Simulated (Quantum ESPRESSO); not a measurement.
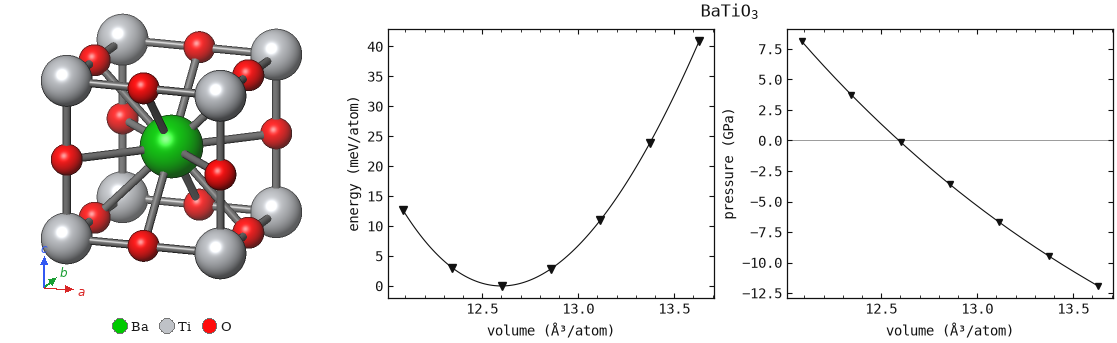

The figure shows the energy and pressure against volume for BaTiO₃, space group Pm-3m (No. 221). The conventional cell is drawn beside the plot.

Cell as given: a = 4.006 Å, b = 4.006 Å, c = 4.006 Å, α = 90.00°, β = 90.00°, γ = 90.00°; 5 atoms.

Computed with Quantum ESPRESSO 7.5: plane-wave DFT, no spin polarisation; energies at scaled volumes of the given cell, shape and fractions fixed, counted from the fit's minimum, third-order Birch-Murnaghan fit. Level: PBEsol.

```json
{"setting": "k mesh", "value": "7×7×7"}
{"setting": "occupations", "value": "Fermi–Dirac"}
{"setting": "smearing width", "value": "0.05 eV"}
{"setting": "potentials", "value": "GBRV 1.5 PBEsol"}
{"setting": "wave cutoff", "value": "612.3 eV"}
{"setting": "density cutoff", "value": "4898 eV"}
```

> How stiff is the solid, and where is its volume at rest?

A third-order Birch–Murnaghan fit gives V0 = 12.60 Å³/atom, B0 = 180 GPa and B′ = 4.6.

> What does the pressure do across the range?

It falls from 8.12 GPa at volume 12.09 Å³/atom to −11.92 GPa at 13.63 Å³/atom, and changes sign near 12.59 Å³/atom.

The PBEsol equation of state behind this (5 atoms in its input) took 2.1 min (wall time) on 2 MPI ranks of Arm Neoverse V1. Command: `OMP_NUM_THREADS=1 mpirun -n 2 pw.x -nk 2 -in pw.in > pw.out`. The host was shared with other jobs.
